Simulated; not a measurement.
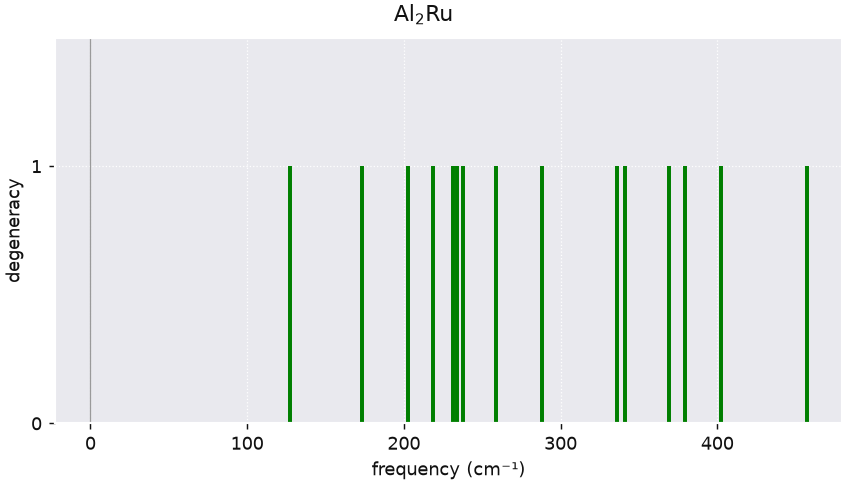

The figure shows the zone-centre optical phonon frequencies (the three acoustic modes are left out) for Al₂Ru, space group Fddd (No. 70).

Structure:
```
Al Ru
1.0
     0.00000    4.02636    4.41775
     2.36878    0.00000    4.41775
     2.36878    4.02636    0.00000
Al Ru
4 2
Direct
  0.07906 0.42094 0.07906
  0.42094 0.07906 0.42094
  0.17094 0.82906 0.17094
  0.82906 0.17094 0.82906
  0.75000 0.75000 0.75000
  0.50000 0.50000 0.50000
```

Calculation: harmonic phonon frequencies at the zone centre with atoms at rest in the given cell, without the long-range term of polar modes, the three translations left out, imaginary frequencies are negative; plane waves with PAW datasets, Γ-centred k mesh. Level: PBE, no spin polarisation.

- wave cutoff: 420 eV
- k mesh: 10×10×10
- occupations: Gaussian
- smearing width: 0.01 eV
- pressure: 0 GPa
- phonon method: linear response

This calculation gives: highest mode 457.0 cm⁻¹ and lowest optical mode 127.4 cm⁻¹.

Now the level changes from PBE to LDA, and the cell is that level's own (13.39 against 14.04 Å³/atom). What happens?

The highest mode rises from 457.0 to 475.2 cm⁻¹ (+4.0 %) and the lowest optical mode rises from 127.4 to 134.9 cm⁻¹ (+5.9 %).

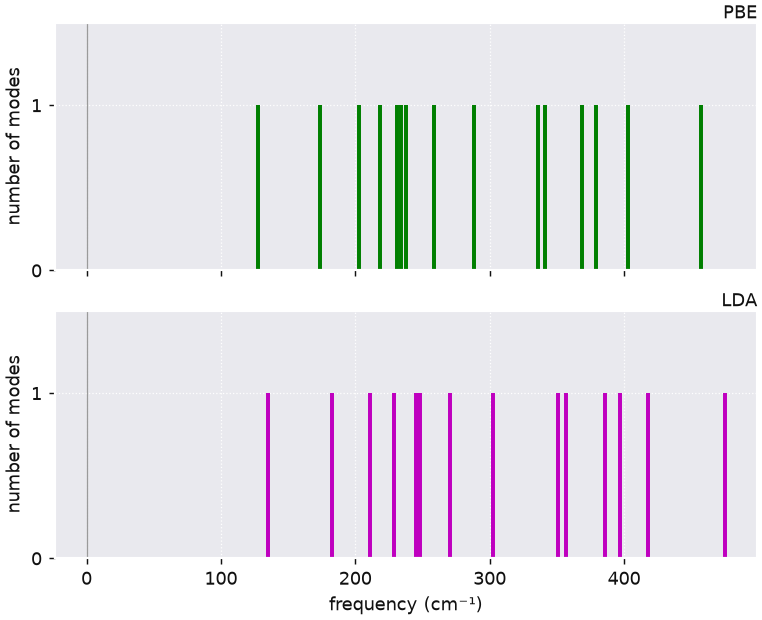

The two results together.

For both, limits of the calculation: a crossing between the sampled k points may be missed.

Wall-clock times: LDA phonon run, 2.2 min; PBE phonon run, 2.2 min. They ran on 2 threads of Intel Xeon 6975P-C (Granite Rapids). Launch command: `dft run input.yaml --threads 2 --pin off --max-ram 7168MiB --backend cpu --events-out ev --progress --plain --runs-dir out`. Each time covers all that its run computed. The hosts were shared with other jobs. The program was a development build.
